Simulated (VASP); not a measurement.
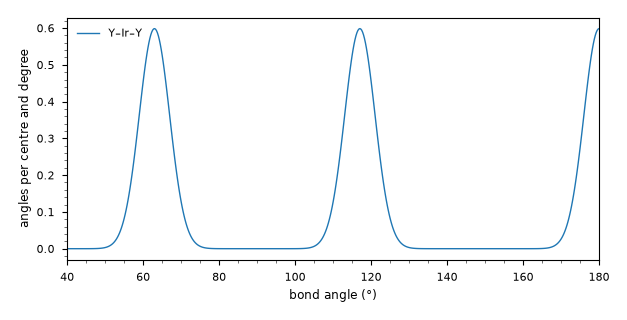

Bond-angle distributions computed from the structure of YIr₂; each angle is a Gaussian of σ = 4.0°. Bonds counted: Ir–Y up to 3.49 Å. Structure used: an entry of the Crystallography Open Database, as set up for an electronic-structure calculation.

Where do the angles cluster?

Answer. Y–Ir–Y: 63° (6 per centre); 117° (6 per centre); 180° (3 per centre)

The structure has space group Fd-3m (No. 227); other forms of this composition would give other results.

Cost: the PBE single point behind this (6 atoms in its input) needed 2.6 min on one MPI rank of Intel Xeon Platinum 8375C (Ice Lake). The command was `mpirun -np 1 vasp_std > vasp.out`. The host was shared, so the time is rough.
